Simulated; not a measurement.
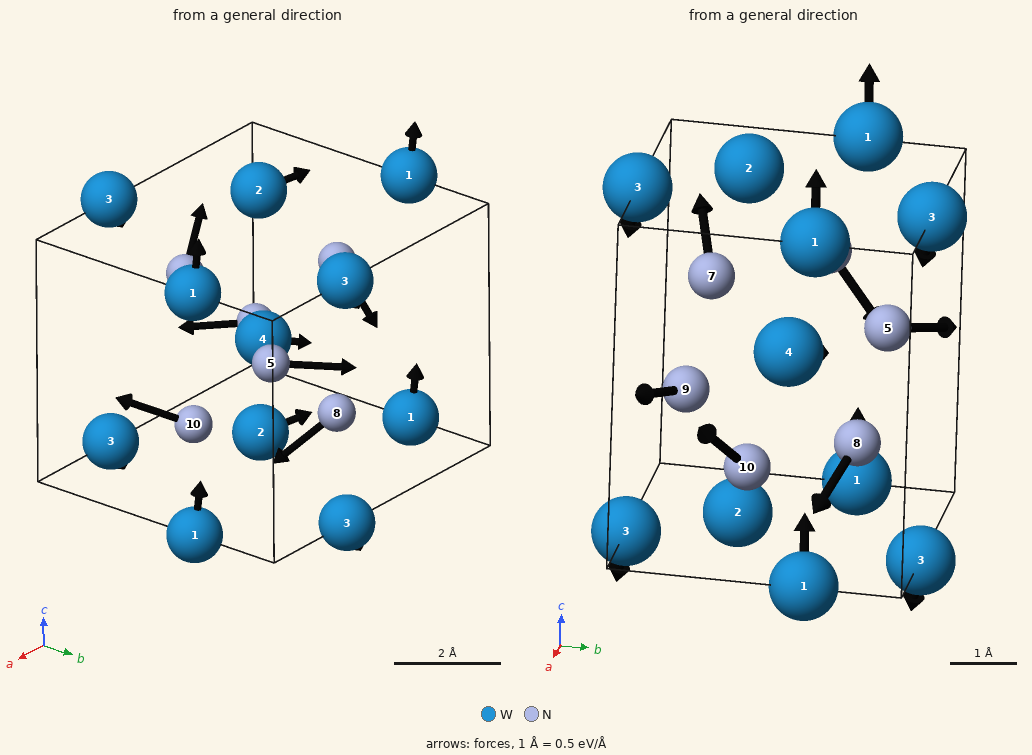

View from two general directions, drawn as a spheres-only model. The frame is the simulation cell; atoms at its boundary are shown with their periodic copies. The arrows are the computed forces on the atoms.

System: W$_{2}$N$_{3}$. Setup: unnamed code, DFT PBEsol, scalar-relativistic, plane waves, PAW; E_cut = 420 eV, Brillouin-zone sampling on a 10×10×8 mesh, Gaussian smearing of 0.15 eV, no spin polarisation.

### Is the structure at rest?

No. The atoms still feel forces of up to about 0.68 eV/Å, far above a usual threshold of 0.01 to 0.03 eV/Å.

It goes back to a structure listed in the Materials Project. The cell was then strained or its atoms displaced on purpose. It was run through an electronic-structure code as a DFT input.

Run time: the PBEsol single point behind this (10 atoms in its input) took 1.8 min (wall time) on 2 threads of Intel Xeon Platinum 8259CL (Skylake/Cascade Lake), with a peak memory of 1.6 GiB. The host was shared, and the program was a development build.
